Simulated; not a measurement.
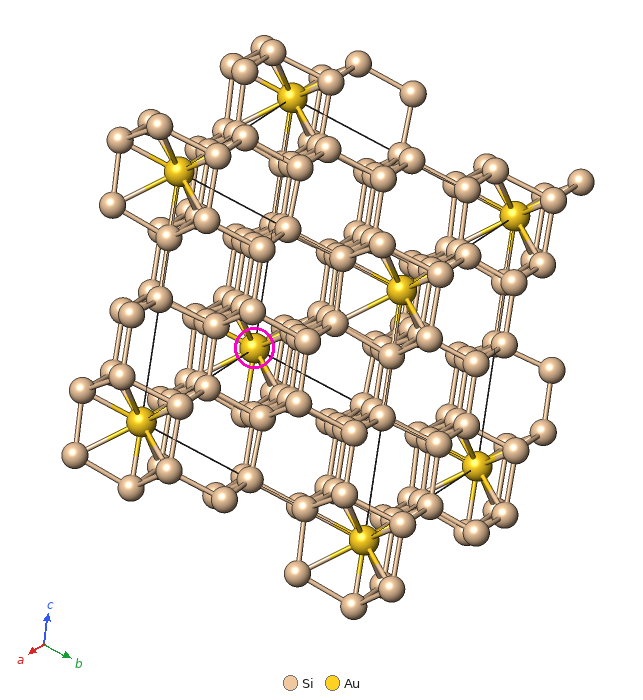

An orthographic ball-and-stick view of the structure, slightly off an axis. One simulation cell is framed, with atoms on its boundary repeated. Neighbours across the faces are drawn wherever a bond reaches them.

Lattice parameters: a = 9.47 Å, b = 9.47 Å, c = 9.47 Å, α = 109.47°, β = 109.47°, γ = 109.47°.

The composition is Si₃₂Au.

What kind of network do the bonds form?

The bonds build a three-dimensional framework.

One atom is circled. What is it, and what surrounds it?

It is the only gold atom in the cell, bonded to ten Si at about 2.5 to 2.8 Å.

The structure was taken from a structure listed in the Materials Project, repeated into a supercell with a point defect put in. Later steps of the study changed the cell or its atoms. The atoms were relaxed in a fixed cell with DFT PBE, scalar-relativistic, plane waves, PAW.

The PBE relaxation behind this (33 atoms in its input) took 52 s (wall time) on 4 threads of Arm Neoverse V2, with a peak memory of 1.5 GiB. The host was shared with other jobs. The program was a development build.
